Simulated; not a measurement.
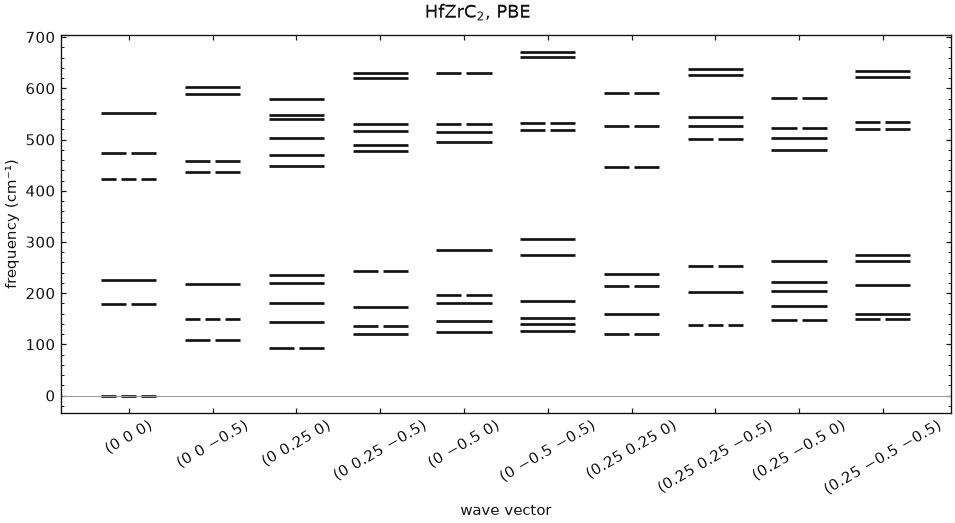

Figure. Phonon frequencies at several wave vectors (in fractions of the reciprocal vectors of the given cell) for HfZrC₂, space group P4/mmm (No. 123). Imaginary frequencies are drawn as negative.

No frequency is imaginary, so the structure is stable to these displacements at the wave vectors computed. The highest mode among the wave vectors computed lies at 670.4 cm⁻¹, at (0 −0.5 −0.5).

Calculation: harmonic phonon frequencies at the irreducible points of a q mesh with atoms at rest in the given cell, q in fractions of the reciprocal cell vectors, no long-range term at q = 0, imaginary frequencies are negative, the first points where there are many; plane waves with PAW datasets. Level: PBE, no spin polarisation.

```
       setting            value
   wave cutoff           420 eV
        k mesh         12×12×10
   occupations      Fermi–Dirac
smearing width          0.15 eV
      pressure            0 GPa
 phonon method  linear response
        q mesh            4×4×2
```

The given structure:
```
CELL_PARAMETERS angstrom
3.30942 0.00000 0.00000
0.00000 3.30942 0.00000
0.00000 0.00000 4.68013
ATOMIC_POSITIONS crystal
Zr 0.50000 0.50000 0.50000
Hf 0.00000 0.00000 0.00000
C 0.00000 0.00000 0.50000
C 0.50000 0.50000 0.00000
```

Keep in mind: metal sensitive to the k mesh.

Timing: the PBE phonon run behind this took 34 min of wall time on 2 threads of Intel Xeon 6975P-C (Granite Rapids), with a peak memory of 3.4 GiB. The command was `dft run input.yaml --threads 2 --pin off --max-ram 6144MiB --backend cpu --events-out ev --progress --plain --runs-dir out`. The host was shared, so the time is rough. The program was a development build.
